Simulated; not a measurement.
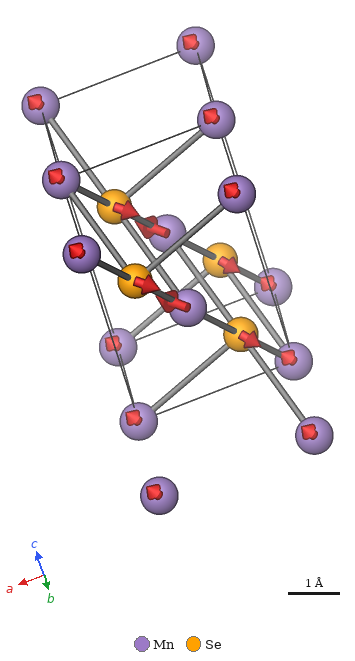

Solid MnSe (built on the MnSe-type type). The red arrows show how the atoms are displaced (without the part that the change of the cell carries along), magnified 5 times. Besides, the cell is strained by +1.2 % roughly along a, −0.7 % along [0 2 −1], −1.7 % along [1 −2 −1] (volume −1.2 %). The picture is a ball-and-stick view of the reduced cell, repeated 1 × 2 × 1 with one cell outlined, seen from a free direction. Lengths and directions refer to the drawn axes.

These are results of an electronic-structure code, DFT PBE, scalar-relativistic, plane waves, PAW, not measurements. Set-up: plane-wave cutoff 420 eV; k-point mesh 10 × 10 × 5; occupations gaussian; smearing width 0.05 eV; collinear spin.

> Describe the displacements and the computed response.

Atoms are displaced by up to 0.17 Å (root mean square over those that move 0.12 Å) relative to the cell. No relaxation follows. Among the bonded contacts that change: Mn–Se 2.699 → 2.447 to 2.918 Å. The space group (tolerance 0.01 Å) goes from R-3m (No. 166) to P1 (No. 1). It costs 28.0 meV per atom. The pressure goes from 0.0 to 2.0 GPa. The principal stresses (compression positive) are 4.4 GPa along [−1 3 −1], 1.7 GPa along [1 −1 −1], −0.2 GPa along a. The largest force is 0.68 eV/Å, on a Se atom. The forces mostly point back along the displacements (cosine −0.88). The absolute magnetisation per cell goes from 8.86 to 8.78 μB (net moment 0.00 and 0.00 μB).

Wall time of the runs with 4 atoms in the input: PBE single point, 56 s; PBE elastic-constant run, 76 s. They ran on 4 threads of Arm Neoverse V2. Launch command: `dft run input.yaml --threads 4 --pin off --max-ram 7168MiB --backend cpu --events-out ev --progress --plain --runs-dir out`. This isn't a like-for-like benchmark. The hosts were shared with other jobs. The program was a development build.
